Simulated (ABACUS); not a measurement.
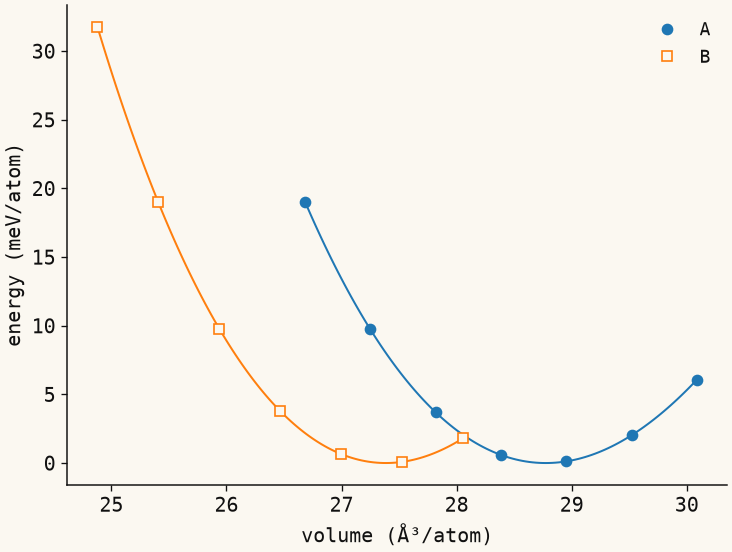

The figure compares two calculations of the energy against volume, each curve from its own zero. The first is for CaIn, space group Pm-3m (No. 221).

The cell holds 2 atoms.

Method: DFT in plane waves or numerical atomic orbitals with pseudopotentials, no spin polarisation; energies at scaled volumes of the given cell, shape and fractions fixed, counted from the fit's minimum, third-order Birch-Murnaghan fit (ABACUS 3.10.1). Level: PBE.

- k mesh: 7×7×7
- occupations: Fermi–Dirac
- smearing width: 0.05 eV
- potentials: PseudoDojo NC SR 0.4.1 PBE standard
- wave cutoff: 966 eV
- density cutoff: 3864 eV
- program settings: basis pw

In the second, In is replaced by Hg on all its sites, which gives CaHg in the same structure. The second calculation uses wave cutoff 925.187 eV.

Which of A and B is the second calculation, and what did the change do?

Answer. B. The equilibrium volume falls from 28.77 to 27.39 Å³/atom (−4.8 %) and the bulk modulus rises from 35.1 to 36.9 GPa (+5.1 %).

For CaHg, limits of the calculation: spin-orbit coupling left out, heavy elements.

V0 and the bulk modulus come from third-order Birch–Murnaghan fits.

Timing: 16 timed runs behind this (PBE equation of state; inputs of 2 atoms) took 3.1 to 29 s of wall time each (median 4 s), on 4 MPI ranks of Intel Xeon 6975P-C (Granite Rapids) or Intel Xeon Platinum 8559C (Emerald Rapids). Launch command: `OMP_NUM_THREADS=1 mpirun -np 4 abacus > log`. The hosts were shared, so the times are rough.
